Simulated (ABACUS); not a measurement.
# Geometry relaxation of CdS (part 3 of 3)

Continued. System: CdS (F-43m, 2 atoms in the cell). Method: Kohn-Sham DFT of a periodic cell, r2SCAN, SG15 ONCV 1.2 PBE, no spin polarisation (ABACUS 3.10.1); cutoff 1401.39 eV, 6×6×6 k-mesh, fermi-dirac of 0.05 eV. The structure derives from an entry of the Crystallography Open Database.

Geometry of the input (Å; fractional positions):
```
0.0000  2.9165  2.9165
2.9165  0.0000  2.9165
2.9165  2.9165  0.0000
Cd 0.0000  0.0000  0.0000
S  0.7500  0.7500  0.7500
```

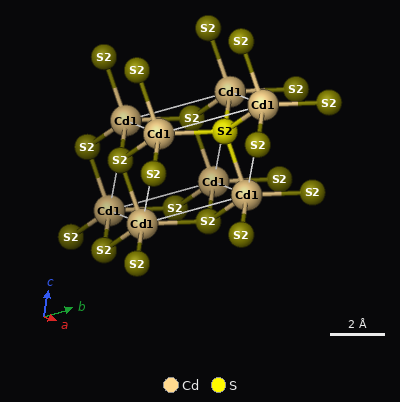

*The geometry at step 1 of the log (ball-and-stick view of the cell of the calculation, seen slightly off an axis; neighbours outside the cell are drawn fainter; atoms are numbered from 1 in the order of the input).*

**What the program printed, continued**
```
 LCAO ALGORITHM --------------- ION=   2  ELEC=   1--------------------------------

 Density error is 0.003107727468
----------------------------------------------------------
     Energy           Rydberg                 eV
----------------------------------------------------------
 E_KohnSham     -331.4094423786      -4509.0567873513
 E_Harris       -331.5867643383      -4511.4693763836
 E_Fermi        0.5610308152         7.6332158397
----------------------------------------------------------

[... 7 further cycles ...]
 LCAO ALGORITHM --------------- ION=   2  ELEC=   9--------------------------------

 Density error is 0.000000012715
----------------------------------------------------------
     Energy           Rydberg                 eV
----------------------------------------------------------
 E_KohnSham     -331.4106993311      -4509.0738890677
 E_KS(sigma->0) -331.4106993307      -4509.0738890623
 E_Harris       -331.4106993661      -4509.0738895439
 E_band         -38.8440241625       -528.5000618601
 E_one_elec     -211.8967676851      -2883.0034283000
 E_Hartree      108.6656831185       1478.4724674743
 E_xc           -32.2898222622       -439.3255701735
 E_Ewald        -195.8897925015      -2665.2173580578
 E_entropy(-TS) -0.0000000008        -0.0000000108
 E_descf        0.0000000000         0.0000000000
 E_exx          0.0000000000         0.0000000000
 E_Fermi        0.5595761167         7.6134236520
----------------------------------------------------------

 charge density convergence is achieved
 final etot is -4509.07388906768 eV
 EFERMI = 7.61342365199 eV

 STATE ENERGY(eV) AND OCCUPATIONS    NSPIN == 1
[... levels at 16 further k points ...]

 correction force for each atom along direction 1 is -0.025249
 correction force for each atom along direction 2 is -0.016952
 correction force for each atom along direction 3 is -0.028450
------------------------------------------------------------------------------------------
 TOTAL-FORCE (eV/Angstrom)
------------------------------------------------------------------------------------------
                       Cd1         0.0000000000         0.0000000000         0.0000000000
                        S1         0.0000000000         0.0000000000         0.0000000000
------------------------------------------------------------------------------------------

----------------------------------------------------------------
 TOTAL-STRESS (KBAR)
----------------------------------------------------------------
        -9.5131736830        -0.0000000000        -0.0000000000
        -0.0000000000        -9.5131736830         0.0000000000
        -0.0000000000         0.0000000000        -9.5131736830
----------------------------------------------------------------
 TOTAL-PRESSURE: -9.513174 KBAR

 Largest gradient in force is 0.000000 eV/A.
 Threshold is 0.020000 eV/A.

 Largest gradient in stress is 9.513174 kbar.
 Threshold is 0.200000 kbar.

 Relaxation is not converged yet!
CARTESIAN COORDINATES ( UNIT =       7.794277171600 Bohr ).
    atom                   x                   y                   z     mag                  vx                  vy                  vz
tauc_Cd1            0.0000000000        0.0000000000        0.0000000000  0.0000        0.0000000000        0.0000000000        0.0000000000
tauc_S1            1.0708938729        1.0708938729        1.0708938729  0.0000        0.0000000000        0.0000000000        0.0000000000

                          Volume (Bohr^3) = 344.606176
                             Volume (A^3) = 51.065306

 Lattice vectors: (Cartesian coordinate: in unit of a_0)
            +0.000000           +0.713929           +0.713929
            +0.713929           +0.000000           +0.713929
            +0.713929           +0.713929           -0.000000
 Reciprocal vectors: (Cartesian coordinate: in unit of 2 pi/a_0)
            -0.700350           +0.700350           +0.700350
            +0.700350           -0.700350           +0.700350
            +0.700350           +0.700350           -0.700350

 -------------------------------------------
 STEP OF RELAXATION : 3
 -------------------------------------------

[... set-up of the moved cell ...]

 LCAO ALGORITHM --------------- ION=   3  ELEC=   1--------------------------------

 Density error is 0.002245795576
----------------------------------------------------------
     Energy           Rydberg                 eV
----------------------------------------------------------
 E_KohnSham     -331.4107179468      -4509.0741423477
 E_Harris       -331.2338580706      -4506.6678402834
 E_Fermi        0.5766562385         7.8458106309
----------------------------------------------------------

[... 5 further cycles ...]
 LCAO ALGORITHM --------------- ION=   3  ELEC=   7--------------------------------

 Density error is 0.000000072500
----------------------------------------------------------
     Energy           Rydberg                 eV
----------------------------------------------------------
 E_KohnSham     -331.4108759199      -4509.0762916823
 E_KS(sigma->0) -331.4108759197      -4509.0762916785
 E_Harris       -331.4108756352      -4509.0762878086
 E_band         -38.4830960922       -523.5893835356
 E_one_elec     -210.2040466030      -2859.9727764580
 E_Hartree      108.0094310746       1469.5437003524
 E_xc           -32.3036981669       -439.5143615422
 E_Ewald        -196.9125622241      -2679.1328540271
 E_entropy(-TS) -0.0000000006        -0.0000000075
 E_descf        0.0000000000         0.0000000000
 E_exx          0.0000000000         0.0000000000
 E_Fermi        0.5773211188         7.8548567917
----------------------------------------------------------

 charge density convergence is achieved
 final etot is -4509.07629168231 eV
 EFERMI = 7.85485679175 eV

 STATE ENERGY(eV) AND OCCUPATIONS    NSPIN == 1
 1/16 kpoint (Cartesian) = 0.00000 0.00000 0.00000 (1493 pws)
       1     -97.244668       0.009259
       2     -57.263279       0.009259
       3     -57.263279       0.009259
       4     -57.263279       0.009259
       5      -5.735262       0.009259
       6      -0.896308       0.009259
       7      -0.896308       0.009259
       8      -0.896308       0.009259
       9      -0.439072       0.009259
      10      -0.439072       0.009259
      11       7.069365       0.009259
      12       7.069365       0.009259
      13       7.069365       0.009259
      14       8.580512       0.000000
      15      14.302049       0.000000
      16      14.302049       0.000000
      17      14.302049       0.000000

 2/16 kpoint (Cartesian) = 0.11672 0.11672 0.11672 (1485 pws)
       1     -97.244670       0.074074
       2     -57.263502       0.074074
       3     -57.263331       0.074074
       4     -57.263331       0.074074
       5      -5.633179       0.074074
       6      -0.859902       0.074074
       7      -0.859902       0.074074
       8      -0.792209       0.074074
       9      -0.438824       0.074074
      10      -0.438824       0.074074
      11       5.587761       0.074074
      12       6.869812       0.074074
      13       6.869812       0.074074
      14       9.740302       0.000000
      15      14.012336       0.000000
      16      14.619353       0.000000
      17      14.619353       0.000000

 3/16 kpoint (Cartesian) = 0.23345 0.23345 0.23345 (1476 pws)
       1     -97.244696       0.074074
       2     -57.263857       0.074074
       3     -57.263446       0.074074
       4     -57.263446       0.074074
       5      -5.429237       0.074074
       6      -0.799849       0.074074
       7      -0.799849       0.074074
       8      -0.426739       0.074074
       9      -0.421060       0.074074
      10      -0.421060       0.074074
      11       3.696534       0.074074
      12       6.509424       0.074074
      13       6.509424       0.074074
      14      10.428292       0.000000
      15      14.610482       0.000000
      16      14.819078       0.000000
      17      14.819078       0.000000

 4/16 kpoint (Cartesian) = 0.35017 0.35017 0.35017 (1499 pws)
       1     -97.244720       0.037037
       2     -57.264018       0.037037
       3     -57.263498       0.037037
       4     -57.263498       0.037037
       5      -5.329848       0.037037
       6      -0.778741       0.037037
       7      -0.778741       0.037037
       8      -0.400835       0.037037
       9      -0.400835       0.037037
      10      -0.071689       0.037037
      11       2.746844       0.037037
      12       6.344309       0.037037
      13       6.344309       0.037037
      14      10.442009       0.000000
      15      14.716561       0.000000
      16      14.716561       0.000000
      17      15.433157       0.000000

 5/16 kpoint (Cartesian) = 0.00000 0.00000 0.23345 (1485 pws)
       1     -97.244662       0.055556
       2     -57.263439       0.055556
       3     -57.263427       0.055556
       4     -57.263427       0.055556
       5      -5.599377       0.055556
       6      -0.821977       0.055556
       7      -0.821977       0.055556
       8      -0.810644       0.055556
       9      -0.460304       0.055556
      10      -0.417856       0.055556
      11       5.627251       0.055556
      12       6.544631       0.055556
      13       6.544631       0.055556
      14      10.206754       0.000000
      15      13.215543       0.000000
      16      15.137861       0.000000
      17      15.137861       0.000000

 6/16 kpoint (Cartesian) = 0.11672 0.11672 0.35017 (1493 pws)
       1     -97.244684       0.222222
       2     -57.263778       0.222222
       3     -57.263537       0.222222
       4     -57.263460       0.222222
       5      -5.429713       0.222222
       6      -0.781124       0.222222
       7      -0.750739       0.222222
       8      -0.586993       0.222222
       9      -0.408814       0.222222
      10      -0.398203       0.222222
      11       4.229243       0.222222
      12       6.100604       0.222222
      13       6.141520       0.222222
      14      11.112053       0.000000
      15      13.068429       0.000000
      16      15.184663       0.000000
      17      15.674708       0.000000

[... levels at 10 further k points ...]

 correction force for each atom along direction 1 is -0.025264
 correction force for each atom along direction 2 is -0.016943
 correction force for each atom along direction 3 is -0.028782
------------------------------------------------------------------------------------------
 TOTAL-FORCE (eV/Angstrom)
------------------------------------------------------------------------------------------
                       Cd1         0.0000000000         0.0000000000         0.0000000000
                        S1         0.0000000000         0.0000000000         0.0000000000
------------------------------------------------------------------------------------------

----------------------------------------------------------------
 TOTAL-STRESS (KBAR)
----------------------------------------------------------------
        -0.0245814560         0.0000000000         0.0000000000
         0.0000000000        -0.0245814560        -0.0000000000
        -0.0000000000         0.0000000000        -0.0245814560
----------------------------------------------------------------
 TOTAL-PRESSURE: -0.024581 KBAR

 Largest gradient in force is 0.000000 eV/A.
 Threshold is 0.020000 eV/A.

 Largest gradient in stress is 0.024581 kbar.
 Threshold is 0.200000 kbar.

 Relaxation is converged!

 --------------------------------------------
 !FINAL_ETOT_IS -4509.0762916823096020 eV
 --------------------------------------------
```

**File mulliken.txt**
```
 2
CALCULATE THE MULLIkEN ANALYSIS FOR EACH ATOM
 Total charge:	26
Decomposed Mulliken populations
0                             Zeta of Cd              Spin 1
s                                      0              2.0006
s                                      1              0.6534
s                                      2             -0.0120
SUM OVER M+Zeta                                       2.6421

pz                                     0              2.0017
px                                     0              2.0019
py                                     0              2.0019
SUM OVER M                                            6.0055
pz                                     1              0.1665
px                                     1              0.2088
py                                     1              0.2168
SUM OVER M                                            0.5921
SUM OVER M+Zeta                                       6.5977

dz^2                                   0              1.9850
dxz                                    0              1.9777
dyz                                    0              1.9766
dx^2-y^2                               0              1.9912
dxy                                    0              1.9790
SUM OVER M                                            9.9095
dz^2                                   1              0.0465
dxz                                    1              0.0586
dyz                                    1              0.0508
dx^2-y^2                               1              0.0171
dxy                                    1              0.0645
SUM OVER M                                            0.2374
SUM OVER M+Zeta                                      10.1470

fz^3                                   0              0.0086
fxz^2                                  0              0.0088
fyz^2                                  0              0.0087
fzx^2-zy^2                             0              0.0045
fxyz                                   0              0.0084
fx^3-3*xy^2                            0              0.0058
f3yx^2-y^3                             0              0.0062
SUM OVER M                                            0.0510
SUM OVER M+Zeta                                       0.0510

SUM OVER M+Zeta+L                                    19.4377

Total Charge on atom:                 Cd             19.4377


1                              Zeta of S              Spin 1
s                                      0              1.8477
s                                      1              0.0189
SUM OVER M+Zeta                                       1.8666

pz                                     0              1.4151
px                                     0              1.5948
py                                     0              1.5765
SUM OVER M                                            4.5864
pz                                     1              0.0021
px                                     1              0.0082
py                                     1              0.0089
SUM OVER M                                            0.0192
SUM OVER M+Zeta                                       4.6056

dz^2                                   0              0.0184
dxz                                    0              0.0197
dyz                                    0              0.0166
dx^2-y^2                               0              0.0112
dxy                                    0              0.0241
SUM OVER M                                            0.0901
SUM OVER M+Zeta                                       0.0901

SUM OVER M+Zeta+L                                     6.5623

Total Charge on atom:                  S              6.5623
```

**Trajectory as extended XYZ (Å, eV, eV/Å), 3 frames, from step=0 to step=2**
```
2
Lattice="0.0000 2.9165 2.9165 2.9165 0.0000 2.9165 2.9165 2.9165 0.0000" Properties=species:S:1:pos:R:3:forces:R:3 step=0 energy=-4509.06781 pressure_GPa=1.93
Cd    0.0000    0.0000    0.0000    0.0000   0.0000   0.0000
S     4.3747    4.3747    4.3747    0.0000   0.0000   0.0000
2
Lattice="0.0000 2.9600 2.9600 2.9600 0.0000 2.9600 2.9600 2.9600 -0.0000" Properties=species:S:1:pos:R:3:forces:R:3 step=1 energy=-4509.07389 pressure_GPa=-0.95
Cd    0.0000    0.0000    0.0000    0.0000   0.0000   0.0000
S     4.4400    4.4400    4.4400    0.0000   0.0000   0.0000
2
Lattice="0.0000 2.9446 2.9446 2.9446 0.0000 2.9446 2.9446 2.9446 -0.0000" Properties=species:S:1:pos:R:3:forces:R:3 step=2 energy=-4509.07629 pressure_GPa=-0.00
Cd    0.0000    0.0000    0.0000    0.0000   0.0000   0.0000
S     4.4170    4.4170    4.4170    0.0000   0.0000   0.0000
```

**Summary**

- outcome: converged
- space group (tolerance 0.01 Å): F-43m (216)
- electrons treated: 26
- free energy: −4509.0763 eV
- Fermi energy: 7.855 eV
- pressure: 0.00 GPa
- final volume: 51.07 Å³
- largest force (length of the vector) at the end: under 0.001 eV/Å
- final cell: a = 4.164 Å, b = 4.164 Å, c = 4.164 Å, α = 60.00°, β = 60.00°, γ = 60.00°
- hardware: 4 threads of Intel Xeon (Sapphire Rapids), 16 GiB of memory available, shared host

**Remarks**

Points of doubt noted for this run: home made orbitals.
